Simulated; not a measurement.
The structure in question:

```cif
data_structure
_symmetry_space_group_name_H-M 'P 1'
_symmetry_Int_Tables_number 1
_cell_length_a 3.6971
_cell_length_b 3.6971
_cell_length_c 27.6967
_cell_angle_alpha 90.000
_cell_angle_beta 90.000
_cell_angle_gamma 120.000
_cell_volume 327.86
loop_
_atom_site_label
_atom_site_type_symbol
_atom_site_fract_x
_atom_site_fract_y
_atom_site_fract_z
_atom_site_occupancy
S1 S 0.33333 0.66667 0.30572 1
Zr1 Zr 0.66667 0.33333 0.36022 1
S2 S 0.00000 0.00000 0.41471 1
Zr2 Zr 0.33333 0.66667 0.46934 1
S3 S 0.66667 0.33333 0.52446 1
Zr3 Zr 0.00000 0.00000 0.57174 1
C1 C 0.00000 0.00000 0.65272 1
O1 O 0.00000 0.00000 0.69428 1
```

Q: What crystal do these data define?

A: Chemical formula Zr$_{3}$CS$_{3}$O. Content of the cell: 3 Zr, 1 C, 3 S, 1 O (Z = 1). Around each C lies one Zr and one O in a nearly linear arrangement (2.24 Å to Zr, 1.15 Å to O). O is coordinated by one C at 1.15 Å. Zr takes three kinds of site: 1c with six S in an octahedral arrangement at 2.61 Å; 1b with six S in an octahedral arrangement at 2.62 Å; 1a with three S and one C (2.50 Å to S, 2.24 Å to C). S takes three kinds of site: 1b with three Zr in a trigonal pyramidal arrangement at 2.61 Å; 1a with six Zr in an octahedral arrangement at 2.61 Å; 1c with six Zr in an octahedral arrangement at 2.50 to 2.62 Å. Some metal-metal contacts may not be counted. The contacts within bonding distance build Zr3CS3O layers parallel to (001).

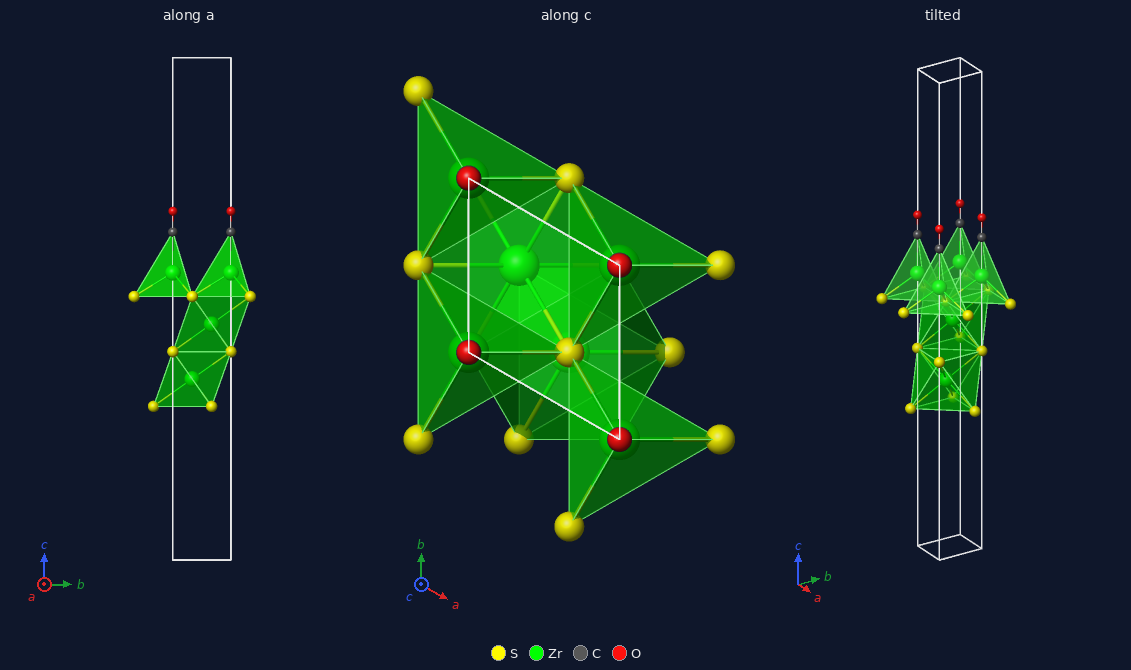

The figure gives a polyhedral picture of the atoms, viewed along the a axis, along the c axis and slightly off an axis. Atoms at the boundary of the simulation cell (the box) are drawn once for each face, edge or corner they touch. Some atoms of the next cells are drawn as well.

The model was built from a structure based on an entry of the Crystallography Open Database, from which, or from its relaxed cell, a slab was cut and an adsorbate added. The atoms were relaxed in a fixed cell with the program, DFT PBE, scalar-relativistic, plane waves, PAW, but for three held in place.

Some atoms or directions were held in place while the rest relaxed, and force components of up to 1.0 eV/Å remain.

The PBE relaxation behind this (8 atoms in its input) took 57 s of wall time on 2 threads of Arm Neoverse V2, with a peak memory of 0.59 GiB. The command was `dft run input.yaml --threads 2 --pin off --max-ram 5120MiB --backend cpu --events-out ev --progress --plain --runs-dir out`. The host was shared with other jobs. The program was a development build.
